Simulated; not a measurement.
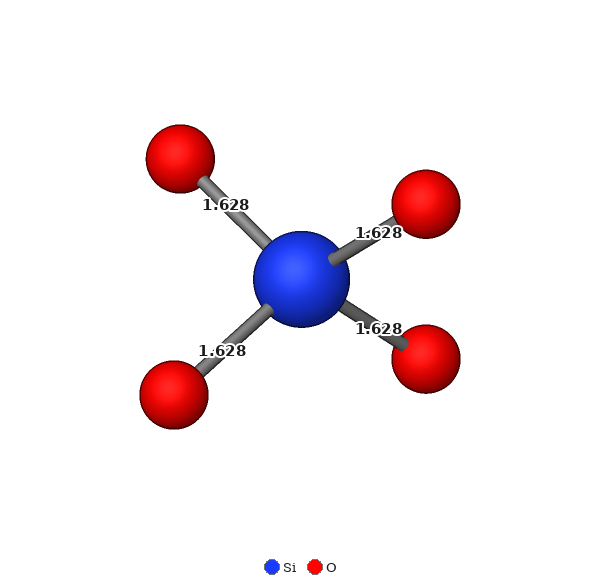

The surroundings of site Si1 (at 0.500, 0.000, 0.250) in ZrSiO₄ in space group I4_1/amd, with bond lengths in Å.

The cell is taken from the geometry relaxed in a fixed cell with DFT PBE, scalar-relativistic, plane waves, PAW.

```xyz
24
Lattice="6.6070 0.0000 0.0000 0.0000 6.6070 0.0000 0.0000 0.0000 5.9820" Properties=species:S:1:pos:R:3 pbc="T T T"
Zr    0.0000    3.3035    1.4955
Zr    0.0000    0.0000    0.0000
Si    3.3035    0.0000    1.4955
Si    0.0000    0.0000    2.9910
O     3.3035    2.0823    4.9053
O     4.5247    0.0000    0.4188
O     0.0000    1.2212    1.9143
O     2.0823    0.0000    0.4188
O     3.3035    1.2212    2.5722
O     1.2212    0.0000    4.0677
O     3.3035    5.3858    2.5722
O     2.0823    3.3035    1.0767
Zr    3.3035    0.0000    4.4865
Zr    3.3035    3.3035    2.9910
Si    0.0000    3.3035    4.4865
Si    3.3035    3.3035    0.0000
O     0.0000    5.3858    1.9143
O     1.2212    3.3035    3.4098
O     3.3035    4.5247    4.9053
O     5.3858    3.3035    3.4098
O     0.0000    4.5247    5.5632
O     4.5247    3.3035    1.0767
O     0.0000    2.0823    5.5632
O     5.3858    0.0000    4.0677
```

Bond valence s = exp((R0 − d)/b), R0 fitted to published crystal structures with b = 0.37 Å; R0 in Å: Si4+–O 1.620.

**Calculate the bond-valence sum of Si1 from the bonds drawn.**

4 × 0.979 = 3.91 v.u., against a formal valence of 4: a close match.

Further R0 (Å): Zr4+–O 1.933.

**And over the whole structure?**

```
site              x, y, z  formal valence  bond-valence sum  difference
 Zr1  0.000, 0.500, 0.250              +4              4.04        0.04
 Si1  0.500, 0.000, 0.250              +4              4.01        0.01
  O1  0.500, 0.315, 0.820              −2              2.01        0.01
```

These sums include all anions within 5 Å. The global instability index (root mean square of the differences over all atoms) is 0.02 v.u.: little strain. Cells relaxed with PBE tend to have slightly long bonds, which would lower such sums; a cell held at other lengths needn't follow.

The PBE relaxation behind this (12 atoms in its input) took 6.7 s of wall time on 2 threads of AMD EPYC 9B45 (Zen 5), with a peak memory of 0.59 GiB. The command was `dft run input.yaml --threads 2 --pin off --max-ram 5120MiB --backend cpu --events-out ev --progress --plain --runs-dir out`. The host was shared, so the time is rough. The program was a development build.
